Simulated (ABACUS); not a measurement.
**Pa: 6 runs along one coordinate**

System: Pa (I4/mmm, 1 atom in the cell).
Method: Kohn-Sham DFT of a periodic cell, PBE, spin-orbit coupling, PseudoDojo NC FR 0.4 PBE standard, unnamed-code NC actinides, no spin polarisation (ABACUS 3.10.1).

The 6 runs differ only in the geometry, by an even scaling of the cell at fixed fractional positions. The structure derives from an entry of the Crystallography Open Database.

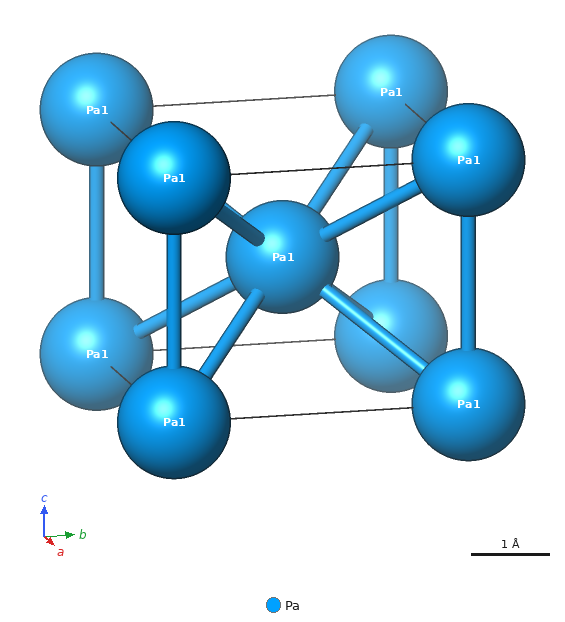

Figure 1. The structure of run 4 (ball-and-stick view of the cell 2 times as large as that of the calculation, set on its symmetry axes, seen slightly off an axis; atoms are numbered from 1 in the order of the input).

## Input file of run 4
```
INPUT_PARAMETERS
suffix              Pa
calculation         scf
basis_type          lcao
pseudo_dir          ./
orbital_dir         ./
symmetry            0
dft_functional      pbe
ecutwfc             100
pseudo_rcut         10
nspin               4
nbands              32
ks_solver           genelpa
smearing_method     fd
smearing_sigma      0.00367493
scf_thr             1e-07
scf_nmax            100
mixing_type         broyden
mixing_beta         0.4
cal_force           1
cal_stress          1
noncolin            0
lspinorb            1
out_mul             1
```

## File STRU of run 4
```
ATOMIC_SPECIES
Pa 231.0359 Pa.upf

NUMERICAL_ORBITAL
Pa_confined-atom_8au_3s2p3d2f.orb

LATTICE_CONSTANT
1.8897261246

LATTICE_VECTORS
-1.9754970675 1.9754970675 1.6297221668
1.9754970675 -1.9754970675 1.6297221668
1.9754970675 1.9754970675 -1.6297221668

ATOMIC_POSITIONS
Direct

Pa
0.0
1
0.0000000000 0.0000000000 0.0000000000 1 1 1
```

## File KPT of run 4
```
K_POINTS
0
Gamma
7 7 7 0 0 0
```

Command:
```bash
OMP_NUM_THREADS=1 mpirun -np 4 abacus > log
```

Run 3 differs from it as follows:
```diff
--1.9754970675 1.9754970675 1.6297221668
-1.9754970675 -1.9754970675 1.6297221668
-1.9754970675 1.9754970675 -1.6297221668
+-1.9625000000 1.9625000000 1.6190000000
+1.9625000000 -1.9625000000 1.6190000000
+1.9625000000 1.9625000000 -1.6190000000
```

## Results, with one run withheld

| run | volume per atom (Å³) | free energy per atom, from the lowest run given (meV) | pressure (GPa) |
| --- | --- | --- | --- |
| 1 | 23.944 | 0.00 | −10.01 |
| 2 | 24.443 | 34.01 | −11.81 |
| 3 | 24.942 | ? | ? |
| 4 | 25.441 | 116.49 | −14.47 |
| 5 | 25.939 | 163.07 | −15.41 |
| 6 | 26.438 | 212.25 | −16.12 |

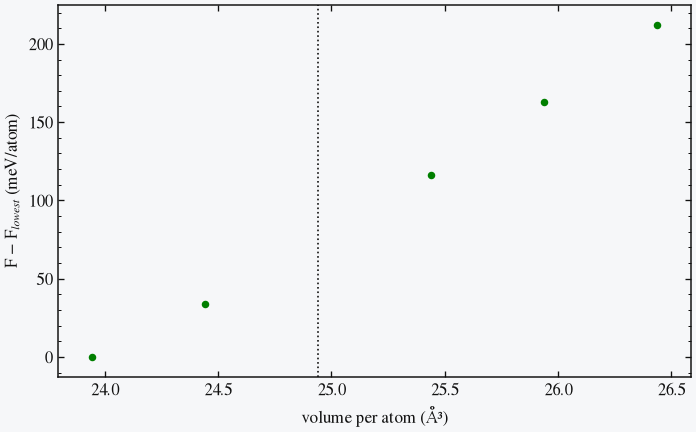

Figure 2. Free energy per atom of the runs given; the dotted line marks run 3.

Estimate the energy of run 3 from the others.

A cubic polynomial in V^(−2/3) (the Birch–Murnaghan form), fitted to the 5 runs given, misses them by at most 0.02 meV per atom. With x = V^(−2/3) − 0.11630 Å⁻², it reads F = 96.277 − 28370 x + 1.0845e+06 x² + 1.9517e+07 x³ (meV per atom). At run 3 it gives 73.17 meV per atom, and the run itself gives 73.15. The slope of the fit gives a pressure −dF/dV of −13.29 GPa there, and the run prints −13.30 GPa. The fit has no minimum inside this range.

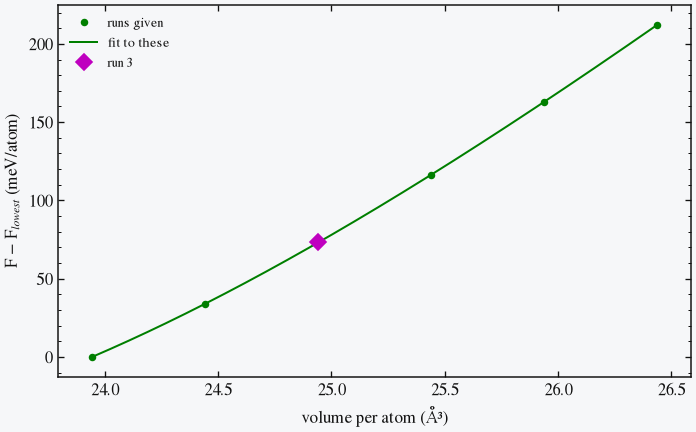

Figure 3. The fit and the withheld run.

## Some lines of the output (run 3)
```
[...]
 E_Fermi        1.7858873698         24.2982442156
 E_Fermi        1.8033908558         24.5363913602
 E_Fermi        1.7872294349         24.3165039474
 E_Fermi        1.7911751672         24.3701883903
 E_Fermi        1.7914632720         24.3741082569
 E_Fermi        1.7916465370         24.3766017057
 E_Fermi        1.7916353528         24.3764495364
 E_Fermi        1.7916290503         24.3763637860
 E_KS(sigma->0) -386.9297868120      -5264.4498265680
 E_Fermi        1.7916305229         24.3763838219
 final etot is -5264.4611264 eV
 EFERMI = 24.376383822 eV
 TOTAL-PRESSURE: -132.951988 KBAR
 !FINAL_ETOT_IS -5264.4611264358627523 eV
```

Notes: Points of doubt noted for this run: home made orbitals.

Time and hardware: 6 timed runs behind this (PBE equation of state with spin-orbit coupling) needed 39 to 70 s of wall time each (median 64 s), on 4 MPI ranks of Intel Xeon Platinum 8488C (Sapphire Rapids). The hosts were shared with other jobs.
